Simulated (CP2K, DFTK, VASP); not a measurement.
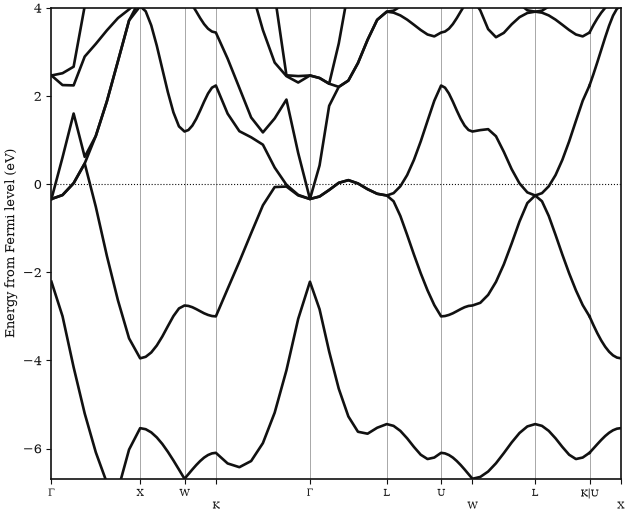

Band structure. Energies are counted from the Fermi level.

Which of these calculations gave it?
A. fluorite-type ZrH₂, space group Fm-3m (No. 225), 3 atoms in the primitive cell (cubic a = 4.818 Å); TASK
B. rocksalt HfC, space group Fm-3m, 2 atoms in the primitive cell (cubic a = 4.650 Å); PBEsol
C. WS₂, space group P6_3/mmc (No. 194), 6 atoms in the cell (a = 3.154 Å, c = 12.142 Å (hexagonal axes)); PBE
D. AlB2-type NbB₂, space group P6/mmm (No. 191), 3 atoms in the cell (a = 3.086 Å, c = 3.306 Å (hexagonal axes)); PBEsol

A. A metal: bands cross the Fermi level along this path. At K the nearest levels lie 3.00 eV below and 2.24 eV above the Fermi level. A face-centred cubic lattice: the path Γ–X–W–K–Γ–L–U–W–L–K|U–X runs through the special points of its Brillouin zone.

CP2K 2026.2; TASK, POTENTIAL_UZH Zr GTH-SCAN-q12, H GTH-SCAN-q1; TZVP-MOLOPT-SCAN-GTH basis, no spin polarisation, no spin-orbit coupling, 10×10×10 k mesh, Fermi-Dirac smearing of 0.01 eV.

The potentials were made for another functional. The basis of atomic orbitals isn't converged, which shifts gaps and empty levels. The cell is at 4 GPa in this functional and basis. The cell is a database's computed one. Bands are joined in order of energy, so crossings between the computed points show as kinks or gaps.

Time and hardware: TASK band structure in CP2K (3 atoms), 4.6 min on one thread. The hosts were shared with other jobs, which can slow a run.
